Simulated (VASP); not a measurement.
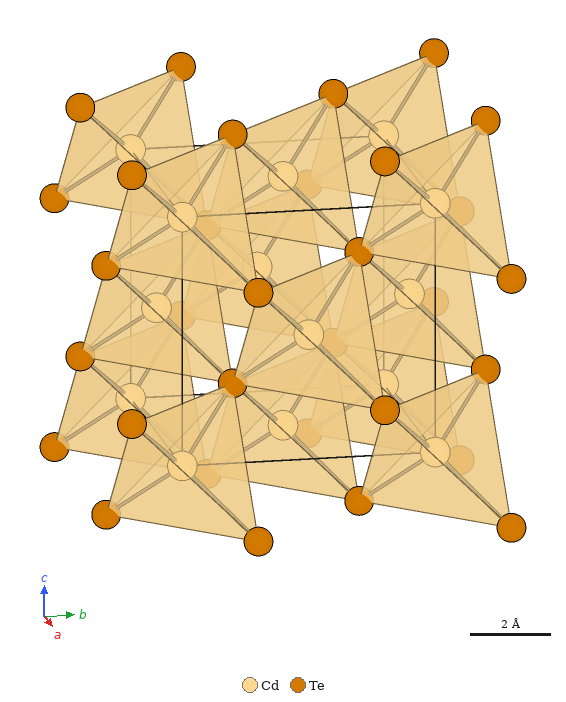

**Figure 1.** The structure (polyhedral view of the cell 4 times as large as that of the calculation, set on its symmetry axes, seen slightly off an axis; polyhedra are completed across the faces of the cell).

## Run report: CdTe, optical-spectrum calculation (part 1 of 3)

- system: CdTe (F-43m, 2 atoms in the cell)
- method: Kohn-Sham DFT of a periodic cell, PBE, VASP PAW PBE potentials, recommended, no spin polarisation (VASP 6.6.1)

The structure derives from an entry of the Crystallography Open Database.

## OSZICAR
```
N       E                     dE             d eps       ncg     rms          rms(c)
DAV:   1     0.135259850416E+03    0.13526E+03   -0.68722E+03  2450   0.380E+02
DAV:   2     0.155549197695E+01   -0.13370E+03   -0.11569E+03  2753   0.125E+02
DAV:   3    -0.496830875292E+01   -0.65238E+01   -0.64625E+01  3001   0.292E+01
DAV:   4    -0.501155245559E+01   -0.43244E-01   -0.43231E-01  2795   0.232E+00
DAV:   5    -0.501210112945E+01   -0.54867E-03   -0.54866E-03  2920   0.250E-01    0.553E+00
DAV:   6    -0.479852245779E+01    0.21358E+00   -0.11229E-01  2904   0.284E+00    0.432E+00
DAV:   7    -0.478134056346E+01    0.17182E-01   -0.42449E-02  2937   0.761E-01    0.181E+00
DAV:   8    -0.478249514276E+01   -0.11546E-02   -0.93761E-03  2773   0.459E-01    0.305E-01
DAV:   9    -0.478255086424E+01   -0.55721E-04   -0.23944E-04  2931   0.724E-02    0.157E-01
DAV:  10    -0.478267622775E+01   -0.12536E-03   -0.11503E-04  2772   0.320E-02    0.328E-02
DAV:  11    -0.478269986192E+01   -0.23634E-04   -0.11531E-05  2875   0.987E-03    0.992E-03
DAV:  12    -0.478270783337E+01   -0.79715E-05   -0.53256E-06  2735   0.655E-03    0.570E-03
DAV:  13    -0.478270826546E+01   -0.43209E-06   -0.32112E-07  2932   0.162E-03    0.157E-03
DAV:  14    -0.478270818367E+01    0.81789E-07   -0.81998E-08  2718   0.868E-04
   1 F= -.47827082E+01 E0= -.47827082E+01  d E =-.257487E-16
 imaginary and real dielectric function
```

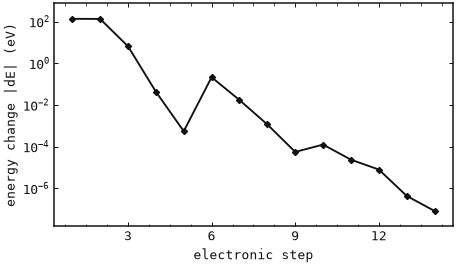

**Figure 2.** Convergence of the self-consistent field: energy change |dE| against the electronic step. It takes 14 electronic steps. The density is held fixed in the first few steps, and dE rises again when its update begins.

## Parts of OUTCAR
```
SYSTEM = CdTe
   EDIFF = 1E-7
   ENCUT = 520
   GGA = PE
   ISIF = 2
   ISMEAR = 0
   LASPH = .TRUE.
   LREAL = .FALSE.
   NELM = 80
   PREC = Accurate

 ion  position               nearest neighbor table
   1  0.000  0.000  0.000-   2 2.81   2 2.81   2 2.81   2 2.81
   2  0.250  0.250  0.250-   1 2.81   1 2.81   1 2.81   1 2.81

  LATTYP: Found a face centered cubic cell.
 ALAT       =     6.4955963764

  Lattice vectors:

 A1 = (   0.0000000000,   3.2477981882,   3.2477981882)
 A2 = (   3.2477981882,   0.0000000000,   3.2477981882)
 A3 = (   3.2477981882,   3.2477981882,   0.0000000000)

Analysis of symmetry for initial positions (statically):
=====================================================================
 Subroutine PRICEL returns:
 Original cell was already a primitive cell.

 Routine SETGRP: Setting up the symmetry group for a
 face centered cubic supercell.

 Subroutine GETGRP returns: Found 24 space group operations
 (whereof 24 operations were pure point group operations)
 out of a pool of 48 trial point group operations.

The static configuration has the point symmetry T_d .

Analysis of symmetry for dynamics (positions and initial velocities):
=====================================================================
 Subroutine PRICEL returns:
 Original cell was already a primitive cell.

 Routine SETGRP: Setting up the symmetry group for a
 face centered cubic supercell.

 Subroutine GETGRP returns: Found 24 space group operations
 (whereof 24 operations were pure point group operations)
 out of a pool of 48 trial point group operations.

The dynamic configuration has the point symmetry T_d .

 Subroutine INISYM returns: Found 24 space group operations
 (whereof 24 operations are pure point group operations),
 and found     1 'primitive' translations

----------------------------------------------------------------------------------------

                                     Primitive cell

  volume of cell :      68.5168

  direct lattice vectors                    reciprocal lattice vectors
     0.000000000  3.247798188  3.247798188    -0.153950452  0.153950452  0.153950452
     3.247798188  0.000000000  3.247798188     0.153950452 -0.153950452  0.153950452
     3.247798188  3.247798188  0.000000000     0.153950452  0.153950452 -0.153950452

  length of vectors
     4.593080246  4.593080246  4.593080246     0.266650005  0.266650005  0.266650005

  position of ions in fractional coordinates (direct lattice)
     0.000000000  0.000000000  0.000000000
     0.250000000  0.250000000  0.250000000

  ion indices of the primitive-cell ions
   primitive index   ion index
                 1           1
                 2           2

----------------------------------------------------------------------------------------

 KPOINTS: k-points

Automatic generation of k-mesh.
 Grid dimensions read from file:
 generate k-points for:    8    8    8

 Generating k-lattice:

  Cartesian coordinates                     Fractional coordinates (reciprocal lattice)
    -0.019243807  0.019243807  0.019243807     0.125000000  0.000000000  0.000000000
     0.019243807 -0.019243807  0.019243807     0.000000000  0.125000000  0.000000000
     0.019243807  0.019243807 -0.019243807     0.000000000  0.000000000  0.125000000

  Length of vectors
     0.033331251  0.033331251  0.033331251

  Shift w.r.t. Gamma in fractional coordinates (k-lattice)
     0.000000000  0.000000000  0.000000000

 Subroutine IBZKPT returns following result:
 ===========================================

 Found     29 irreducible k-points:

 Following reciprocal coordinates:
            Coordinates               Weight
  0.000000  0.000000  0.000000      1.000000
  0.125000  0.000000  0.000000      8.000000
  0.250000  0.000000  0.000000      8.000000
  0.375000  0.000000  0.000000      8.000000
  0.500000  0.000000  0.000000      4.000000
  0.125000  0.125000  0.000000      6.000000
  0.250000  0.125000  0.000000     24.000000
  0.375000  0.125000  0.000000     24.000000
  0.500000  0.125000  0.000000     24.000000
 -0.375000  0.125000  0.000000     24.000000
 -0.250000  0.125000  0.000000     24.000000
 -0.125000  0.125000  0.000000     12.000000
  0.250000  0.250000  0.000000      6.000000
  0.375000  0.250000  0.000000     24.000000
  0.500000  0.250000  0.000000     24.000000
 -0.375000  0.250000  0.000000     24.000000
 -0.250000  0.250000  0.000000     12.000000
  0.375000  0.375000  0.000000      6.000000
  0.500000  0.375000  0.000000     24.000000
 -0.375000  0.375000  0.000000     12.000000
  0.500000  0.500000  0.000000      3.000000
  0.375000  0.250000  0.125000     24.000000
  0.500000  0.250000  0.125000     48.000000
 -0.375000  0.250000  0.125000     24.000000
 [... further k-points ...]
   k-points           NKPTS =     29   k-points in BZ     NKDIM =     29   number of bands    NBANDS=     41
   number of dos      NEDOS =   1000   number of ions     NIONS =      2
   total plane-waves  NPLWV =  46656
   dimension x,y,z NGX =    36 NGY =   36 NGZ =   36
   dimension x,y,z NGXF=    72 NGYF=   72 NGZF=   72
   ions per type =               1   1
   NGX,Y,Z   is equivalent  to a cutoff of  13.03, 13.03, 13.03 a.u.
   NGXF,Y,Z  is equivalent  to a cutoff of  26.06, 26.06, 26.06 a.u.
 SYSTEM =  CdTe
   PREC   = accura    normal or accurate (medium, high low for compatibility)
   ISTART =      0    job   : 0-new  1-cont  2-samecut
   ICHARG =      2    charge: 1-file 2-atom 10-const
   ISPIN  =      1    spin polarized calculation?
   LNONCOLLINEAR =      F non collinear calculations
   LSORBIT =      F    spin-orbit coupling
   LASPH  =      T    aspherical Exc in radial PAW
   ENCUT  =  520.0 eV  38.22 Ry    6.18 a.u.   8.54  8.54  8.54*2*pi/ulx,y,z
   NELM   =     80;   NELMIN=  2; NELMDL= -5     # of ELM steps
   EDIFF  = 0.1E-06   stopping-criterion for ELM
   LREAL  =      F    real-space projection
   EDIFFG = 0.1E-05   stopping-criterion for IOM
   NSW    =      0    number of steps for IOM
   IBRION =     -1    ionic relax: 0-MD 1-quasi-New 2-CG
   NFREE  =      0    steps in history (QN), initial steepest desc. (CG)
   ISIF   =      2    stress and relaxation
   ISYM   =      2    0-nonsym 1-usesym 2-fastsym
   POTIM  = 0.5000    time-step for ionic-motion
   TEBEG  =    0.0;   TEEND  =   0.0 temperature during run
   PSTRESS=    0.0 pullay stress
   NELECT =      18.0000    total number of electrons
   NUPDOWN=      -1.0000    fix difference up-down
   EMIN   =  10.00;   EMAX   =-10.00  energy-range for DOS
   EFERMI =   0.00;   METHOD = LEGACY
   ISMEAR =     0;   SIGMA  =   0.03  broadening in eV -4-tet -1-fermi 0-gaus
   EFERMI_NEDOS =   21; number of points for ismear=-14 and -15
   IALGO  =     38    algorithm
   IMIX   =      4    mixing-type and parameters
     AMIX     =   0.40;   BMIX     =  1.00
     AMIX_MAG =   1.60;   BMIX_MAG =  1.00
  volume/ion in A,a.u.               =      34.26       231.19
  Fermi-wavevector in a.u.,A,eV,Ry     =   1.048496  1.981369 14.957471  1.099343
  Thomas-Fermi vector in A             =   2.183420
   LORBIT       =      0    0 simple, 1 ext, 2 COOP (PROOUT), +10 PAW based schemes
   GGA     = PE    functional components
   LHFCALC =     F    Hartree Fock is set to
   AEXX    =    0.0000 exact exchange contribution
   IVDW    =     0    specifies the selected vdW correction
   LEPSILON=     F    determine dielectric tensor
   LRPA    =     F    only Hartree local field effects (RPA)
 non-spin polarized calculation
 Gauss-broadening in eV      SIGMA  =   0.03
  energy-cutoff  :      520.00
  volume of cell :       68.52
 maximum number of plane-waves:      1868
 NGX is ok and might be reduce to    36
   NGX = 17   NGY = 17   NGZ = 17

 number of electron      17.9999998 magnetization

 Free energy of the ion-electron system (eV)
  ---------------------------------------------------
  ext. energy  EPLUGINS =         0.00000000
  ---------------------------------------------------
  free energy    TOTEN  =        -4.78270818 eV

  energy without entropy =       -4.78270818  energy(sigma->0) =       -4.78270818

 E-fermi :   2.4472     XC(G=0):  -8.5545     alpha+bet : -7.3785

 val. band max:        2.2856556280   @ k =   0.0000   0.0000   0.0000
 cond. band min:       3.0365952352   @ k =   0.0000   0.0000   0.0000
 fundamental gap:      0.7509396071
 Fermi energy:         2.4471534547

 k-point     1 :       0.0000    0.0000    0.0000
  band No.  band energies     occupation
      1      -8.8490      2.00000
      2      -5.9775      2.00000
      3      -5.9775      2.00000
      4      -5.9775      2.00000
      5      -5.7220      2.00000
      6      -5.7220      2.00000
      7       2.2857      2.00000
      8       2.2857      2.00000
      9       2.2857      2.00000
     10       3.0366      0.00000
     11       6.8926      0.00000
     12       6.8926      0.00000
     13       6.8926      0.00000
     14       9.7412      0.00000
     15      11.6315      0.00000
     16      11.6315      0.00000
     17      12.3904      0.00000
     18      12.3904      0.00000
     19      12.3904      0.00000
     20      14.8175      0.00000
     21      21.9523      0.00000

 k-point     2 :       0.1250    0.0000    0.0000
  band No.  band energies     occupation
      1      -8.7916      2.00000
      2      -5.9666      2.00000
      3      -5.9666      2.00000
      4      -5.9322      2.00000
      5      -5.7228      2.00000
      6      -5.7228      2.00000
      7       1.0669      2.00000
      8       2.1502      2.00000
      9       2.1502      2.00000
     10       3.9175      0.00000
     11       6.8762      0.00000
     12       7.1022      0.00000
     13       7.1022      0.00000
     14      10.4816      0.00000
     15      10.9316      0.00000
     16      10.9316      0.00000
     17      11.9819      0.00000
     18      13.5850      0.00000
     19      13.5850      0.00000
     20      15.8698      0.00000
     21      20.2023      0.00000

 k-point     3 :       0.2500    0.0000    0.0000
  band No.  band energies     occupation
      1      -8.6526      2.00000
      2      -5.9425      2.00000
      3      -5.9425      2.00000
      4      -5.7806      2.00000
      5      -5.7223      2.00000
      6      -5.7223      2.00000
      7      -0.4224      2.00000
      8       1.8629      2.00000
      9       1.8629      2.00000
     10       4.2653      0.00000
     11       7.4377      0.00000
     12       7.4377      0.00000
     13       7.6439      0.00000
     14      10.5880      0.00000
     15      10.7292      0.00000
     16      10.7292      0.00000
     17      13.1474      0.00000
     18      15.4059      0.00000
     19      15.4059      0.00000
     20      17.7856      0.00000
     21      17.7856      0.00000

 k-point     4 :       0.3750    0.0000    0.0000
  band No.  band energies     occupation
      1      -8.5150      2.00000
      2      -5.9223      2.00000
      3      -5.9223      2.00000
      4      -5.7170      2.00000
      5      -5.7170      2.00000
      6      -5.5312      2.00000
      7      -1.6090      2.00000
      8       1.6150      2.00000
      9       1.6150      2.00000
     10       4.1646      0.00000
     11       7.5075      0.00000
     12       7.5075      0.00000
     13       8.9438      0.00000
     14      10.3795      0.00000
     15      11.5248      0.00000
     16      11.5248      0.00000
     17      14.6328      0.00000
     18      15.3527      0.00000
     19      15.3527      0.00000
     20      16.5902      0.00000
     21      17.7362      0.00000

 k-point     5 :       0.5000    0.0000    0.0000
  band No.  band energies     occupation
      1      -8.4592      2.00000
      2      -5.9155      2.00000
      3      -5.9155      2.00000
      4      -5.7131      2.00000
      5      -5.7131      2.00000
      6      -5.3751      2.00000
      7      -2.0999      2.00000
      8       1.5208      2.00000
      9       1.5208      2.00000
     10       4.0987      0.00000
     11       7.4770      0.00000
     12       7.4770      0.00000
     13       9.3654      0.00000
     14      10.9129      0.00000
     15      12.5802      0.00000
     16      12.5802      0.00000
     17      13.6270      0.00000
     18      13.8982      0.00000
     19      13.8982      0.00000
     20      18.2274      0.00000
     21      19.6856      0.00000

 [... the levels of 18 k-points are left out ...]

 k-point    24 :      -0.3750    0.2500    0.1250
  band No.  band energies     occupation
      1      -8.4004      2.00000
      2      -5.8906      2.00000
      3      -5.8787      2.00000
      4      -5.7371      2.00000
      5      -5.7165      2.00000
      6      -5.2814      2.00000
      7      -1.9148      2.00000
      8       0.2435      2.00000
      9       1.0357      2.00000
     10       5.5080      0.00000
     11       6.8931      0.00000
     12       8.2568      0.00000
     13       9.4564      0.00000
     14      10.3265      0.00000
     15      12.3965      0.00000
     16      12.8914      0.00000
     17      13.4896      0.00000
     18      15.7180      0.00000
     19      16.3738      0.00000
     20      17.3091      0.00000
     21      18.1685      0.00000

 [... further k-points ...]

 [bands above 21 left out]

------------------------ aborting loop because EDIFF is reached ----------------------------------------

  FORCE on cell =-STRESS in cart. coord.  units (eV):
  Direction    XX          YY          ZZ          XY          YZ          ZX
  --------------------------------------------------------------------------------------
  -------------------------------------------------------------------------------------
  Total        1.0213048      1.0213048      1.0213048     -0.0000000      0.0000000      0.0000000
  in kB       23.8818996     23.8818996     23.8818996     -0.0000000      0.0000000      0.0000000
  external PRESSURE =      23.8818996 kB  Pullay stress =       0.0000000 kB

 VOLUME and BASIS-vectors are now :
 -----------------------------------------------------------------------------
  energy-cutoff  :      520.00
  volume of cell :       68.52
      direct lattice vectors                 reciprocal lattice vectors
     0.000000000  3.247798188  3.247798188    -0.153950452  0.153950452  0.153950452
     3.247798188  0.000000000  3.247798188     0.153950452 -0.153950452  0.153950452
     3.247798188  3.247798188  0.000000000     0.153950452  0.153950452 -0.153950452

 POSITION                                       TOTAL-FORCE (eV/Angst)
 -----------------------------------------------------------------------------------
      0.00000      0.00000      0.00000         0.000000      0.000000      0.000000
      1.62390      1.62390      1.62390        -0.000000     -0.000000     -0.000000
 -----------------------------------------------------------------------------------
    total drift:                               -0.000000     -0.000000     -0.000000

  FREE ENERGIE OF THE ION-ELECTRON SYSTEM (eV)
  ---------------------------------------------------
  free  energy   TOTEN  =        -4.7827081837 eV

  energy  without entropy=       -4.7827081837  energy(sigma->0) =       -4.78270818
```

Time and hardware: the VASP run behind this (2 atoms in its input) took 83 s (wall time) on one MPI rank of Intel Xeon Platinum 8488C (Sapphire Rapids). Command: `mpirun -np 1 vasp_std > vasp.out`. The host was shared, so the time is rough.
